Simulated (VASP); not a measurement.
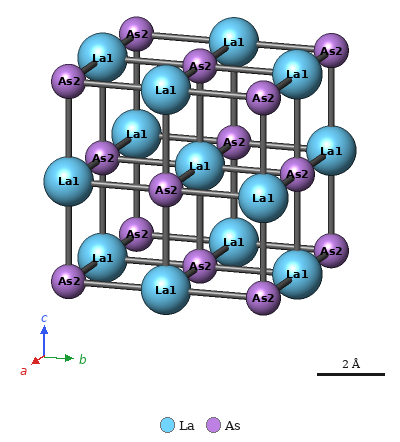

*The input geometry (ball-and-stick view of the cell 4 times as large as that of the calculation, set on its symmetry axes, seen slightly off an axis; atoms are numbered from 1 in the order of the input).*

Near neighbours in the crystal (not all of them lie inside the picture): La has 6 As at 3.10 Å; As has 6 La at 3.10 Å.

**Geometry relaxation of LaAs (part 1 of 2)**

The run: geometry relaxation of LaAs (Fm-3m, 2 atoms in the cell). Method and program: Kohn-Sham DFT of a periodic cell, PBEsol, VASP PAW PBE potentials, recommended, no spin polarisation (VASP 6.6.1).

The structure derives from an entry of the Crystallography Open Database. It belongs to a series of runs on one base structure; here: relaxed again under DFT PBEsol, scalar-relativistic, plane waves, PAW.

OSZICAR:
```
N       E                     dE             d eps       ncg     rms          rms(c)
DAV:   1     0.139332788838E+03    0.13933E+03   -0.69634E+03  1736   0.194E+03
DAV:   2    -0.484293135557E+00   -0.13982E+03   -0.13683E+03  2432   0.255E+02
DAV:   3    -0.127863878794E+02   -0.12302E+02   -0.12160E+02  2324   0.110E+02
DAV:   4    -0.137050536393E+02   -0.91867E+00   -0.91053E+00  3348   0.227E+01
DAV:   5    -0.137446941304E+02   -0.39640E-01   -0.39603E-01  2468   0.465E+00    0.319E+00
DAV:   6    -0.135300113478E+02    0.21468E+00   -0.74750E-01  2920   0.488E+00    0.188E+00
DAV:   7    -0.135129599948E+02    0.17051E-01   -0.74443E-02  2944   0.192E+00    0.814E-01
DAV:   8    -0.135129842554E+02   -0.24261E-04   -0.21288E-02  2608   0.187E+00    0.172E-01
DAV:   9    -0.135136787135E+02   -0.69446E-03   -0.38692E-03  3216   0.647E-01    0.115E-01
DAV:  10    -0.135140891974E+02   -0.41048E-03   -0.17622E-03  2360   0.455E-01    0.489E-02
DAV:  11    -0.135141385823E+02   -0.49385E-04   -0.69919E-04  3384   0.275E-01    0.391E-02
DAV:  12    -0.135141832049E+02   -0.44623E-04   -0.10212E-04  2912   0.757E-02    0.300E-02
DAV:  13    -0.135142056184E+02   -0.22414E-04   -0.15252E-04  2536   0.117E-01    0.111E-02
DAV:  14    -0.135142109426E+02   -0.53241E-05   -0.42356E-05  3328   0.510E-02    0.536E-03
DAV:  15    -0.135142113912E+02   -0.44865E-06   -0.62234E-06  2680   0.245E-02    0.207E-03
DAV:  16    -0.135142113959E+02   -0.46805E-08   -0.70098E-07  3032   0.745E-03
   1 F= -.13514211E+02 E0= -.13513860E+02  d E =-.135142E+02
       N       E                     dE             d eps       ncg     rms          rms(c)
DAV:   1    -0.139044770761E+02   -0.39027E+00   -0.12383E+01  2144   0.392E+01    0.300E+00
DAV:   2    -0.136201637064E+02    0.28431E+00   -0.78077E-01  2844   0.150E+01    0.152E+00
DAV:   3    -0.135217272243E+02    0.98436E-01   -0.57126E-01  2640   0.853E+00    0.477E-01
DAV:   4    -0.135206769297E+02    0.10503E-02   -0.44004E-02  2840   0.272E+00    0.283E-01
DAV:   5    -0.135211322572E+02   -0.45533E-03   -0.38000E-03  2880   0.607E-01    0.201E-01
DAV:   6    -0.135218151523E+02   -0.68290E-03   -0.18196E-03  3160   0.512E-01    0.381E-02
DAV:   7    -0.135218452633E+02   -0.30111E-04   -0.29385E-04  2916   0.125E-01    0.230E-02
DAV:   8    -0.135218387283E+02    0.65350E-05   -0.78127E-05  2984   0.103E-01    0.725E-03
DAV:   9    -0.135218401099E+02   -0.13816E-05   -0.69589E-06  2476   0.256E-02    0.232E-03
DAV:  10    -0.135218406369E+02   -0.52699E-06   -0.32381E-06  3364   0.178E-02    0.148E-03
DAV:  11    -0.135218408104E+02   -0.17355E-06   -0.98689E-07  2392   0.966E-03    0.109E-03
DAV:  12    -0.135218408252E+02   -0.14816E-07   -0.74477E-08  1780   0.523E-03
   2 F= -.13521841E+02 E0= -.13521397E+02  d E =-.762943E-02
       N       E                     dE             d eps       ncg     rms          rms(c)
DAV:   1    -0.136099503458E+02   -0.88110E-01   -0.23093E+00  2156   0.161E+01    0.135E+00
DAV:   2    -0.135515774942E+02    0.58373E-01   -0.20208E-01  3008   0.756E+00    0.622E-01
DAV:   3    -0.135351150200E+02    0.16462E-01   -0.81841E-02  2832   0.335E+00    0.137E-01
DAV:   4    -0.135350984176E+02    0.16602E-04   -0.40708E-03  2832   0.744E-01    0.807E-02
DAV:   5    -0.135352455038E+02   -0.14709E-03   -0.99759E-04  3128   0.264E-01    0.477E-02
DAV:   6    -0.135352716846E+02   -0.26181E-04   -0.21799E-04  2736   0.923E-02    0.228E-02
DAV:   7    -0.135352761596E+02   -0.44750E-05   -0.74928E-05  3268   0.810E-02    0.135E-02
DAV:   8    -0.135352741997E+02    0.19598E-05   -0.14220E-05  2900   0.397E-02    0.743E-03
DAV:   9    -0.135352738928E+02    0.30690E-06   -0.19689E-05  2824   0.411E-02    0.170E-03
DAV:  10    -0.135352739224E+02   -0.29518E-07   -0.94656E-07  3276   0.714E-03
   3 F= -.13535274E+02 E0= -.13534901E+02  d E =-.210625E-01
```

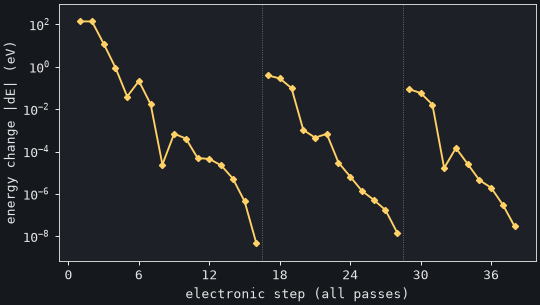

*Convergence of the self-consistent field: energy change |dE| against the electronic step. Each stretch between dotted lines is the SCF of one geometry step of a relaxation.*

The 3 ionic steps take 10 to 16 electronic steps each. The density is held fixed in the first few steps, and dE rises again when its update begins.

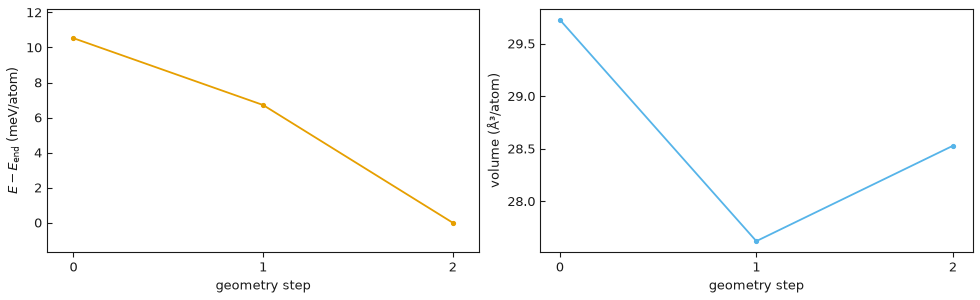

*Progress of the relaxation, step by step (steps are counted from 0).*

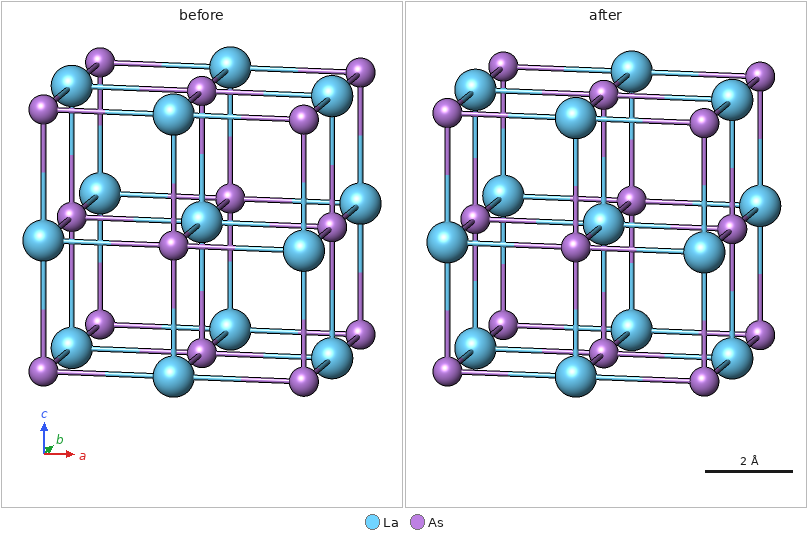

*Before (left) and after (right) the relaxation, at one scale (ball-and-stick view of the cell 4 times as large as that of the calculation, set on its symmetry axes, seen slightly off an axis).*

The atoms keep their places relative to the cell (all moves are under 0.005 Å). Cell: a = b = c 6.196 → 6.111 Å (−1.4 %). Volume −4.0 %. Distances before and after: La1–As2 3.098 → 3.056 Å. The space group stays Fm-3m (No. 225). After 2 geometry steps the energy has fallen by 10.5 meV per atom. All forces vanish by symmetry, so only the cell relaxes. (Atoms are counted from 1 in the order of the input.)

Parts of OUTCAR:
```
SYSTEM = LaAs
   PREC = Accurate
   ENCUT = 600
   EDIFF = 1E-7
   ISMEAR = 0
   LREAL = .FALSE.
   LASPH = .TRUE.
   NELM = 60
   ISIF = 3
   GGA = PS
   IBRION = 2
   NSW = 70
   EDIFFG = -0.005

 ion  position               nearest neighbor table
   1  0.500  0.500  0.500-   2 3.10   2 3.10   2 3.10   2 3.10   2 3.10   2 3.10
   2  0.000  0.000  0.000-   1 3.10   1 3.10   1 3.10   1 3.10   1 3.10   1 3.10

  LATTYP: Found a face centered cubic cell.
 ALAT       =     6.1955925334

  Lattice vectors:

 A1 = (   0.0000000000,   3.0977962667,   3.0977962667)
 A2 = (   3.0977962667,   0.0000000000,   3.0977962667)
 A3 = (   3.0977962667,   3.0977962667,   0.0000000000)

Analysis of symmetry for initial positions (statically):
=====================================================================
 Subroutine PRICEL returns:
 Original cell was already a primitive cell.

 Routine SETGRP: Setting up the symmetry group for a
 face centered cubic supercell.

 Subroutine GETGRP returns: Found 48 space group operations
 (whereof 48 operations were pure point group operations)
 out of a pool of 48 trial point group operations.

The static configuration has the point symmetry O_h .

Analysis of symmetry for dynamics (positions and initial velocities):
=====================================================================
 Subroutine PRICEL returns:
 Original cell was already a primitive cell.

 Routine SETGRP: Setting up the symmetry group for a
 face centered cubic supercell.

 Subroutine GETGRP returns: Found 48 space group operations
 (whereof 48 operations were pure point group operations)
 out of a pool of 48 trial point group operations.

The dynamic configuration has the point symmetry O_h .

 Subroutine INISYM returns: Found 48 space group operations
 (whereof 48 operations are pure point group operations),
 and found     1 'primitive' translations

----------------------------------------------------------------------------------------

                                     Primitive cell

  volume of cell :      59.4550

  direct lattice vectors                    reciprocal lattice vectors
     0.000000000  3.097796267  3.097796267    -0.161405062  0.161405062  0.161405062
     3.097796267  0.000000000  3.097796267     0.161405062 -0.161405062  0.161405062
     3.097796267  3.097796267  0.000000000     0.161405062  0.161405062 -0.161405062

  length of vectors
     4.380945494  4.380945494  4.380945494     0.279561769  0.279561769  0.279561769

  position of ions in fractional coordinates (direct lattice)
     0.500000000  0.500000000  0.500000000
     0.000000000  0.000000000  0.000000000

  ion indices of the primitive-cell ions
   primitive index   ion index
                 1           1
                 2           2

----------------------------------------------------------------------------------------

 KPOINTS: Automatic mesh

Automatic generation of k-mesh.
 Grid dimensions read from file:
 generate k-points for:   12   12   12

 Generating k-lattice:

  Cartesian coordinates                     Fractional coordinates (reciprocal lattice)
    -0.013450422  0.013450422  0.013450422     0.083333333  0.000000000  0.000000000
     0.013450422 -0.013450422  0.013450422     0.000000000  0.083333333  0.000000000
     0.013450422  0.013450422 -0.013450422     0.000000000  0.000000000  0.083333333

  Length of vectors
     0.023296814  0.023296814  0.023296814

  Shift w.r.t. Gamma in fractional coordinates (k-lattice)
     0.000000000  0.000000000  0.000000000

 Subroutine IBZKPT returns following result:
 ===========================================

 Found     72 irreducible k-points:

 Following reciprocal coordinates:
            Coordinates               Weight
  0.000000  0.000000  0.000000      1.000000
  0.083333  0.000000  0.000000      8.000000
  0.166667  0.000000  0.000000      8.000000
  0.250000  0.000000  0.000000      8.000000
  0.333333  0.000000  0.000000      8.000000
  0.416667  0.000000  0.000000      8.000000
  0.500000  0.000000  0.000000      4.000000
  0.083333  0.083333  0.000000      6.000000
  0.166667  0.083333  0.000000     24.000000
  0.250000  0.083333  0.000000     24.000000
  0.333333  0.083333  0.000000     24.000000
  0.416667  0.083333  0.000000     24.000000
  0.500000  0.083333  0.000000     24.000000
 -0.416667  0.083333  0.000000     24.000000
 -0.333333  0.083333  0.000000     24.000000
 -0.250000  0.083333  0.000000     24.000000
 -0.166667  0.083333  0.000000     24.000000
 -0.083333  0.083333  0.000000     12.000000
  0.166667  0.166667  0.000000      6.000000
  0.250000  0.166667  0.000000     24.000000
  0.333333  0.166667  0.000000     24.000000
  0.416667  0.166667  0.000000     24.000000
  0.500000  0.166667  0.000000     24.000000
 -0.416667  0.166667  0.000000     24.000000
 [... further k-points ...]
   k-points           NKPTS =     72   k-points in BZ     NKDIM =     72   number of bands    NBANDS=     12
   number of dos      NEDOS =    301   number of ions     NIONS =      2
   total plane-waves  NPLWV =  46656
   dimension x,y,z NGX =    36 NGY =   36 NGZ =   36
   dimension x,y,z NGXF=    72 NGYF=   72 NGZF=   72
   ions per type =               1   1
   NGX,Y,Z   is equivalent  to a cutoff of  13.66, 13.66, 13.66 a.u.
   NGXF,Y,Z  is equivalent  to a cutoff of  27.32, 27.32, 27.32 a.u.
 SYSTEM =  LaAs
   PREC   = accura    normal or accurate (medium, high low for compatibility)
   ISTART =      0    job   : 0-new  1-cont  2-samecut
   ICHARG =      2    charge: 1-file 2-atom 10-const
   ISPIN  =      1    spin polarized calculation?
   LNONCOLLINEAR =      F non collinear calculations
   LSORBIT =      F    spin-orbit coupling
   LASPH  =      T    aspherical Exc in radial PAW
   ENCUT  =  600.0 eV  44.10 Ry    6.64 a.u.   8.75  8.75  8.75*2*pi/ulx,y,z
   NELM   =     60;   NELMIN=  2; NELMDL= -5     # of ELM steps
   EDIFF  = 0.1E-06   stopping-criterion for ELM
   LREAL  =      F    real-space projection
   EDIFFG = -.5E-02   stopping-criterion for IOM
   NSW    =     70    number of steps for IOM
   IBRION =      2    ionic relax: 0-MD 1-quasi-New 2-CG
   NFREE  =      1    steps in history (QN), initial steepest desc. (CG)
   ISIF   =      3    stress and relaxation
   ISYM   =      2    0-nonsym 1-usesym 2-fastsym
   POTIM  = 0.5000    time-step for ionic-motion
   TEBEG  =    0.0;   TEEND  =   0.0 temperature during run
   PSTRESS=    0.0 pullay stress
   NELECT =      16.0000    total number of electrons
   NUPDOWN=      -1.0000    fix difference up-down
   EMIN   =  10.00;   EMAX   =-10.00  energy-range for DOS
   EFERMI =   0.00;   METHOD = LEGACY
   ISMEAR =     0;   SIGMA  =   0.10  broadening in eV -4-tet -1-fermi 0-gaus
   EFERMI_NEDOS =   21; number of points for ismear=-14 and -15
   IALGO  =     38    algorithm
   IMIX   =      4    mixing-type and parameters
     AMIX     =   0.40;   BMIX     =  1.00
     AMIX_MAG =   1.60;   BMIX_MAG =  1.00
  volume/ion in A,a.u.               =      29.73       200.61
  Fermi-wavevector in a.u.,A,eV,Ry     =   1.056944  1.997335 15.199485  1.117131
  Thomas-Fermi vector in A             =   2.192199
   LORBIT       =      0    0 simple, 1 ext, 2 COOP (PROOUT), +10 PAW based schemes
   GGA     = PS    functional components
   LHFCALC =     F    Hartree Fock is set to
   AEXX    =    0.0000 exact exchange contribution
   IVDW    =     0    specifies the selected vdW correction
   LEPSILON=     F    determine dielectric tensor
   LRPA    =     F    only Hartree local field effects (RPA)
 conjugate gradient relaxation of ions
 non-spin polarized calculation
 Gauss-broadening in eV      SIGMA  =   0.10
  energy-cutoff  :      600.00
  volume of cell :       59.46
 maximum number of plane-waves:      2012
   NGX = 17   NGY = 17   NGZ = 17

--------------------------------------- Ionic step        1  -------------------------------------------

 number of electron      16.0000000 magnetization

 Free energy of the ion-electron system (eV)
  ---------------------------------------------------
  ext. energy  EPLUGINS =         0.00000000
  ---------------------------------------------------
  free energy    TOTEN  =       -13.51421140 eV

  energy without entropy =      -13.51350770  energy(sigma->0) =      -13.51385955

------------------------ aborting loop because EDIFF is reached ----------------------------------------
```

Time and hardware: the PBEsol cell relaxation behind this (2 atoms in its input) needed 2.3 min of wall time on one MPI rank of AMD EPYC 9R45 (Zen 5). Launch command: `mpirun -np 1 vasp_std > vasp.out`. The host was shared with other jobs, which can slow a run.
